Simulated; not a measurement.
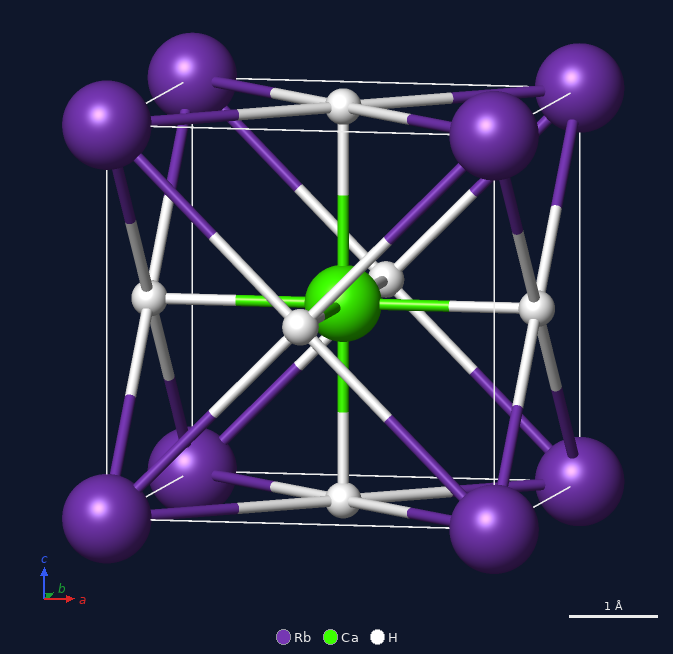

The figure gives a ball-and-stick picture of the atoms, viewed slightly off an axis. The lines enclose the conventional unit cell; boundary atoms appear with their images.

Lattice: a = 4.54 Å, b = 4.54 Å, c = 4.54 Å, α = 90.00°, β = 90.00°, γ = 90.00°.

Sticks join Ca–H up to 2.79 Å, H–Rb up to 3.36 Å (cut-off distances).

### Work out the formula from the picture.

RbCaH$_{3}$. The cell holds 1 Rb, 1 Ca, 3 H, counting shared atoms by their share.

### What is the Hermann-Mauguin symbol of the space group?

Pm-3m (No. 221), with Rb on 1a, Ca on 1b and H on 3c.

### To which structure type does it belong?

Cubic perovskite.

### What is Ca bonded to?

Six H in an octahedral arrangement at about 2.3 Å.

### What kind of network do the bonds form?

The bonds build a three-dimensional framework.

It goes back to a structure as deposited in the Crystallography Open Database. Earlier steps of the study may have refined or changed the cell and positions. A calculation with the program used it as input.

Time and hardware: the PBE single point behind this (10 atoms in its input) took 2 s (wall time) on 2 threads of Arm Neoverse V2, with a peak memory of 0.42 GiB. The host was shared, so the time is rough. The program was a development build.
